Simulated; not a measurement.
**Geometry relaxation, with input and output: CoSi (part 2 of 2)**

The same run, continued: CoSi (P2₁3, 8 atoms in the cell); DFT PBEsol, scalar-relativistic, plane waves, PAW, no spin polarisation; cutoff 420 eV, 8×8×8 k-mesh, Gaussian smearing of 0.1 eV. The structure derives from an entry of the Crystallography Open Database.

Geometry of the input (Å; fractional positions):
```
4.4308  0.0000  0.0000
0.0000  4.4308  0.0000
0.0000  0.0000  4.4308
Co 0.1450  0.1450  0.1450
Co 0.3550  0.8550  0.6450
Co 0.6450  0.3550  0.8550
Co 0.8550  0.6450  0.3550
Si 0.8432  0.8432  0.8432
Si 0.6568  0.1568  0.3432
Si 0.3432  0.6568  0.1568
Si 0.1568  0.3432  0.6568
```

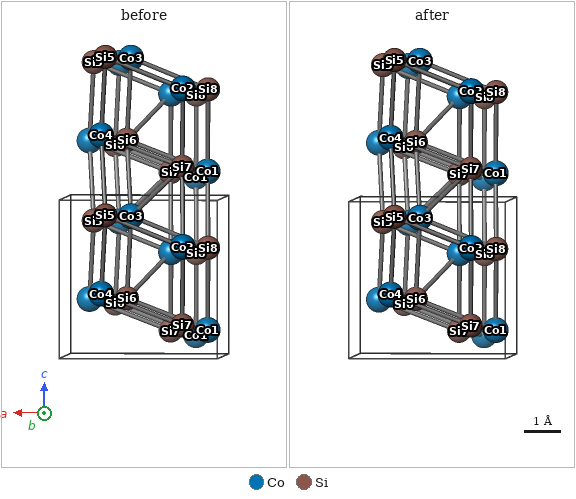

*Before (left) and after (right) the relaxation, at one scale (ball-and-stick view of the cell of the calculation, repeated 1 × 2 × 2, seen at an oblique angle).*

The atoms keep their places relative to the cell (all moves are under 0.005 Å). The volume changes by −3.0 %, with a = b = c 4.431 → 4.386 Å (−1.0 %). Among the contacts that change: Co1–Si6 2.432 → 2.404 Å, Co1–Si5 2.317 → 2.296 Å. The space group stays P2_13 (No. 198). After 3 geometry steps the energy has fallen by 7.5 meV per atom. Largest force component: 0.016 eV/Å at the start, 0.0042 eV/Å at the end. Pressure: −6.98 GPa at the start and −0.03 GPa at the end. A last SCF at the same geometry on a re-selected plane-wave basis shifts the energy by +0.2 meV per atom. (Atoms are counted from 1 in the order of the input.)

```
basis re-selected at this cell: Δ(F+E_penalty+E_count) = +1.494e-3 eV, ΔP = -0.032 GPa vs the last step (what re-selecting the basis moved, of the pressure what is left beyond the Pulay correction that the steps carried, after the strain that the cell walked since its last selection, with what the two solves' SCF thresholds leave and, on support functions, any second-order correction that the steps lacked; it is no measure of the basis error at this ecutwfc). This SCF's stress stands 2.70e-2 GPa from its target on what of the cell is left free (relax.cell.stress_tol is 5.00e-2 GPa) and its largest allowed force component is 4.22e-3 eV/Å (relax.f_tol is 5.00e-3 eV/Å): within both
SCF converged after 7 iterations
Free energy (F): -22863.776876 eV
Harris-Foulkes:  -22863.776876 eV  (|F-HF|=7.28e-12)
Internal energy: -22863.770581 eV  (E = F + TS)
E sigma→0 (E₀):  -22863.773729 eV
Entropy (-TS):   -0.006295 eV (-0.787 meV/atom)
Fermi energy:    17.195649 eV
--- Per-component energies (eV) ---
  E_band       = -905.968744
  E_kinetic    = 2018.713538
  E_local      = -14057.165462  (includes V_loc(G=0)·N_el)
  E_nonlocal   = 1929.607849
  E_hartree    = 6102.540813
  E_xc         = -866.133090
  E_vxc        = -1027.259209  (∫ρ·V_xc dr)
  E_paw        = -7934.607338  (= ΣΔE_a)
  E_vpaw       = -1974.947505  (= ΣTr[D̂ρ^β])
  E_aug_tail   = 0.000194  (compensation charges beyond the density's cutoff)
  E_ewald      = -10057.607004
  E_core_change = 0.879920  (= ΣΔE_core)
  E_smearing   = -0.006295  (= −TS)
  E_closure    = -0.000000  (closes the sum)
  Σ components = -22863.776876   (vs F -22863.776876, Δ=0.00e0)
--- Forces (eV/Å), atoms counted from 1 ---
  atom   1  Co     0.00421752     0.00421752     0.00421752
  atom   2  Co    -0.00421752    -0.00421752     0.00421752
  atom   3  Co     0.00421752    -0.00421752    -0.00421752
  atom   4  Co    -0.00421752     0.00421752    -0.00421752
  atom   5  Si     0.00106740     0.00106740     0.00106740
  atom   6  Si    -0.00106740    -0.00106740     0.00106740
  atom   7  Si     0.00106740    -0.00106740    -0.00106740
  atom   8  Si    -0.00106740     0.00106740    -0.00106740
  max |Σ_I F_I| component: 7.46e-17 eV/Å
--- Stress (GPa, compression-positive) ---
       -0.026958       0.000000      -0.000000
        0.000000      -0.026958      -0.000000
       -0.000000      -0.000000      -0.026958
  P = ⅓ Tr σ = -0.0270 GPa (-0.270 kbar)
--- Band table (eV; the first three rows and the last of 45) ---
  k-point 0: bands = ["-77.3891", "-77.3755", "-77.3755", "-77.3755", "-40.9159", "-40.9159", "-40.9159", "-40.8686", "-40.8444", "-40.8444", "-40.8444", "-40.8026", "-40.8026", "-40.7849", "-40.7849", "-40.7849", "3.2210", "8.8428", "8.8428", "8.8428", "11.5099", "11.5099", "11.5099", "13.2631", "13.2631", "13.2631", "13.9278", "13.9698", "13.9698", "14.3035", "14.3035", "14.3035", "14.7715", "14.7715", "14.7715", "16.2276", "16.2276", "16.2276", "16.3690", "16.3690", "17.1796", "17.1796", "17.1796", "19.8360", "19.8360", "19.8360", "20.1922", "20.1922", "20.8752", "20.8752", "20.8752"]
  k-point 1: bands = ["-77.3887", "-77.3770", "-77.3754", "-77.3744", "-40.9202", "-40.9166", "-40.9100", "-40.8699", "-40.8512", "-40.8461", "-40.8358", "-40.8022", "-40.8009", "-40.7866", "-40.7862", "-40.7841", "3.3406", "8.0381", "8.9173", "9.4177", "11.0684", "11.5813", "12.1060", "12.6634", "13.0043", "13.8099", "13.8309", "13.9924", "14.1610", "14.2602", "14.3064", "14.3134", "14.6837", "14.7560", "14.9871", "16.0934", "16.1122", "16.3389", "16.3738", "16.3997", "16.9844", "17.1302", "17.4883", "19.3321", "19.4531", "19.7304", "19.8491", "20.4830", "21.0607", "21.0766", "21.3194"]
  k-point 2: bands = ["-77.3876", "-77.3790", "-77.3750", "-77.3739", "-40.9227", "-40.9183", "-40.9028", "-40.8738", "-40.8556", "-40.8498", "-40.8262", "-40.8013", "-40.7969", "-40.7897", "-40.7887", "-40.7842", "3.6959", "7.0359", "9.1349", "9.8797", "10.8625", "11.7370", "12.0582", "12.5618", "12.7698", "13.4883", "14.0452", "14.0599", "14.2353", "14.3217", "14.3812", "14.4523", "14.6795", "14.7943", "15.1364", "15.8077", "16.0548", "16.2575", "16.3929", "16.4919", "16.8532", "16.9906", "17.9431", "18.9537", "18.9816", "19.2081", "19.7182", "20.8200", "21.2735", "21.3516", "21.9681"]
  k-point 44: bands = ["-77.3788", "-77.3788", "-77.3788", "-77.3788", "-40.9088", "-40.9088", "-40.9088", "-40.9088", "-40.8349", "-40.8349", "-40.8349", "-40.8349", "-40.7842", "-40.7842", "-40.7842", "-40.7842", "7.5781", "7.5781", "7.5781", "7.5781", "10.0338", "10.0338", "10.0338", "10.0338", "13.9964", "13.9964", "13.9964", "13.9964", "14.2316", "14.2316", "14.2316", "14.2316", "15.7855", "15.7855", "15.7855", "15.7855", "15.8971", "15.8971", "15.8971", "15.8971", "16.9504", "16.9504", "16.9504", "16.9504", "22.7787", "22.7787", "22.7787", "22.7787", "23.1125", "23.1125", "23.1125"]
--- Relaxed structure (4 steps of the walk, 4 accepted, 1 SCFs on fresh bases) ---
  F+E_penalty+E_count = -22863.77687616 eV   max|allowed force component| = 4.218e-3 eV/Å   (the final SCF, on the basis selected at the relaxed cell)
  cell:  # Å, volume = 84.3683 Å³
    - [4.385911171287295, 1.79753461476142e-33, -1.990127609200144e-33]
    - [1.1555579666323413e-33, 4.385911171287295, 5.135813185032629e-34]
    - [-1.990127609200144e-33, 3.8518598887744713e-34, 4.385911171287295]
  atoms:
    - { symbol: Co, position: [0.1455289007881036, 0.1455289007881036, 0.1455289007881036] }
    - { symbol: Co, position: [0.35447109921189635, 0.8544710992118965, 0.6455289007881034] }
    - { symbol: Co, position: [0.6455289007881034, 0.35447109921189635, 0.8544710992118965] }
    - { symbol: Co, position: [0.8544710992118965, 0.6455289007881034, 0.35447109921189635] }
    - { symbol: Si, position: [0.8432651121832125, 0.8432651121832125, 0.8432651121832125] }
    - { symbol: Si, position: [0.6567348878167873, 0.1567348878167874, 0.3432651121832125] }
    - { symbol: Si, position: [0.3432651121832125, 0.6567348878167873, 0.1567348878167874] }
    - { symbol: Si, position: [0.1567348878167874, 0.3432651121832125, 0.6567348878167873] }
```

Trajectory as extended XYZ (Å, eV, eV/Å), 5 frames, from step=1 to step=5:
```
8
Lattice="4.4308 0.0000 0.0000 0.0000 4.4308 0.0000 0.0000 0.0000 4.4308" Properties=species:S:1:pos:R:3:forces:R:3 step=1 energy=-22863.71810 pressure_GPa=-6.98
Co    0.6426    0.6426    0.6426   -0.0161  -0.0161  -0.0161
Co    1.5729    3.7883    2.8580    0.0161   0.0161  -0.0161
Co    2.8580    1.5729    3.7883   -0.0161   0.0161   0.0161
Co    3.7883    2.8580    1.5729    0.0161  -0.0161   0.0161
Si    3.7359    3.7359    3.7359   -0.0164  -0.0164  -0.0164
Si    2.9104    0.6949    1.5205    0.0164   0.0164  -0.0164
Si    1.5205    2.9104    0.6949   -0.0164   0.0164   0.0164
Si    0.6949    1.5205    2.9104    0.0164  -0.0164   0.0164
8
Lattice="4.4053 0.0000 0.0000 0.0000 4.4053 0.0000 0.0000 0.0000 4.4053" Properties=species:S:1:pos:R:3:forces:R:3 step=2 energy=-22863.76649 pressure_GPa=-3.12
Co    0.6395    0.6395    0.6395    0.0005   0.0005   0.0005
Co    1.5631    3.7658    2.8422   -0.0005  -0.0005   0.0005
Co    2.8422    1.5631    3.7658    0.0005  -0.0005  -0.0005
Co    3.7658    2.8422    1.5631   -0.0005   0.0005  -0.0005
Si    3.7146    3.7146    3.7146   -0.0068  -0.0068  -0.0068
Si    2.8933    0.6907    1.5120    0.0068   0.0068  -0.0068
Si    1.5120    2.8933    0.6907   -0.0068   0.0068   0.0068
Si    0.6907    1.5120    2.8933    0.0068  -0.0068   0.0068
8
Lattice="4.3849 0.0000 0.0000 0.0000 4.3849 0.0000 0.0000 0.0000 4.3849" Properties=species:S:1:pos:R:3:forces:R:3 step=3 energy=-22863.77835 pressure_GPa=0.18
Co    0.6378    0.6378    0.6378    0.0077   0.0077   0.0077
Co    1.5546    3.7471    2.8303   -0.0077  -0.0077   0.0077
Co    2.8303    1.5546    3.7471    0.0077  -0.0077  -0.0077
Co    3.7471    2.8303    1.5546   -0.0077   0.0077  -0.0077
Si    3.6976    3.6976    3.6976    0.0016   0.0016   0.0016
Si    2.8797    0.6873    1.5052   -0.0016  -0.0016   0.0016
Si    1.5052    2.8797    0.6873    0.0016  -0.0016  -0.0016
Si    0.6873    1.5052    2.8797   -0.0016   0.0016  -0.0016
8
Lattice="4.3859 0.0000 0.0000 0.0000 4.3859 0.0000 0.0000 0.0000 4.3859" Properties=species:S:1:pos:R:3:forces:R:3 step=4 energy=-22863.77837 pressure_GPa=0.01
Co    0.6383    0.6383    0.6383    0.0042   0.0042   0.0042
Co    1.5547    3.7476    2.8312   -0.0042  -0.0042   0.0042
Co    2.8312    1.5547    3.7476    0.0042  -0.0042  -0.0042
Co    3.7476    2.8312    1.5547   -0.0042   0.0042  -0.0042
Si    3.6985    3.6985    3.6985    0.0011   0.0011   0.0011
Si    2.8804    0.6874    1.5055   -0.0011  -0.0011   0.0011
Si    1.5055    2.8804    0.6874    0.0011  -0.0011  -0.0011
Si    0.6874    1.5055    2.8804   -0.0011   0.0011  -0.0011
8
Lattice="4.3859 0.0000 0.0000 0.0000 4.3859 0.0000 0.0000 0.0000 4.3859" Properties=species:S:1:pos:R:3:forces:R:3 step=5 energy=-22863.77688 pressure_GPa=-0.03
Co    0.6383    0.6383    0.6383    0.0042   0.0042   0.0042
Co    1.5547    3.7476    2.8312   -0.0042  -0.0042   0.0042
Co    2.8312    1.5547    3.7476    0.0042  -0.0042  -0.0042
Co    3.7476    2.8312    1.5547   -0.0042   0.0042  -0.0042
Si    3.6985    3.6985    3.6985    0.0011   0.0011   0.0011
Si    2.8804    0.6874    1.5055   -0.0011  -0.0011   0.0011
Si    1.5055    2.8804    0.6874    0.0011  -0.0011  -0.0011
Si    0.6874    1.5055    2.8804   -0.0011   0.0011  -0.0011
```

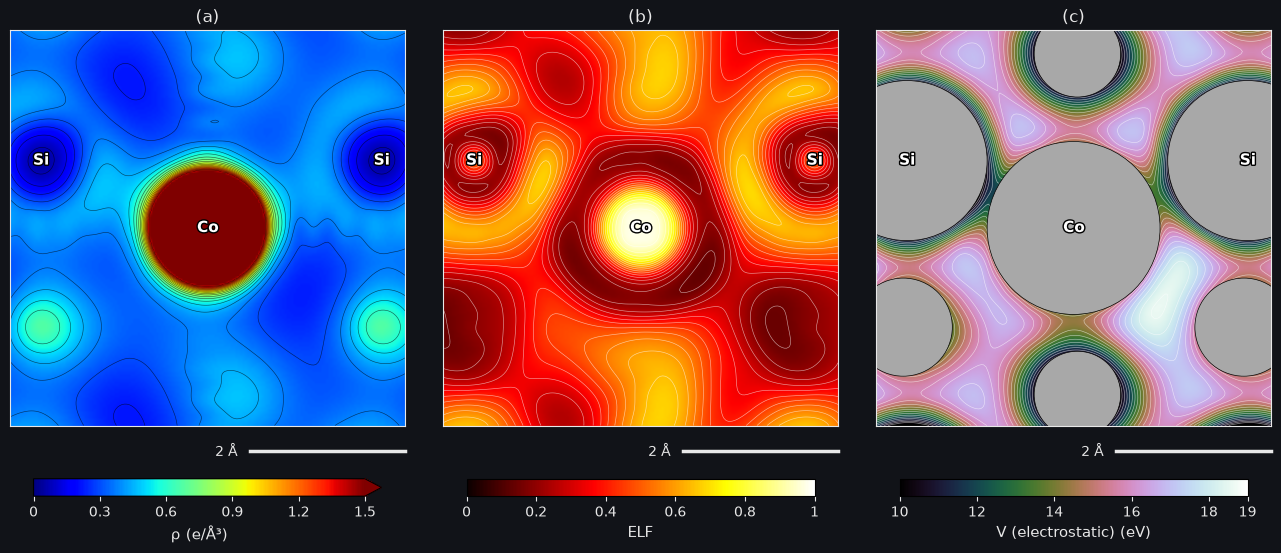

*(a) valence electron density; (b) electron localisation function; (c) electrostatic potential energy of an electron on the (010) plane of the conventional cell. Grey discs, where drawn, cover atomic cores.*

The section cuts through Co and Si sites. Co–Si (2.31 Å): the density is about 0.49 e/Å³ at the midpoint; the ELF is about 0.45 at the midpoint. Co–Si (2.40 Å): the density is about 0.43 e/Å³ at the midpoint; the ELF is about 0.50 at the midpoint. Away from the nuclei the density in this plane falls to 0.22 e/Å³ at its lowest. The strong features right at Co lie inside the PAW spheres (semicore, d or f shells) and say nothing about bonding. Outside the cores the potential energy rises away from the atoms and is highest about 1.4 Å from the nearest atoms; outside the discs it spans about 8 eV, and its zero is arbitrary. The plotted fields are those of the smooth pseudo-waves, so they aren't physical inside the PAW spheres.

Results in brief:

- outcome: converged
- space group (tolerance 0.01 Å): P2₁3 (198)
- electrons treated: 84
- free energy: −22863.7769 eV
- Fermi energy: 17.196 eV
- gap on the k-point mesh: none (metallic)
- pressure: −0.03 GPa
- final volume: 84.37 Å³
- largest force (length of the vector) at the end: 0.007 eV/Å
- final cell: a = 4.386 Å, b = 4.386 Å, c = 4.386 Å, α = 90.00°, β = 90.00°, γ = 90.00°
- hardware: 2 threads of AMD EPYC (Zen 3), 189 GiB of memory available, shared host
- wall time: 2.3 min (CPU time 4.3 min)
- peak memory: 0.48 GiB

Notes:

The run has no spin polarisation, so a magnetic state may lie lower.
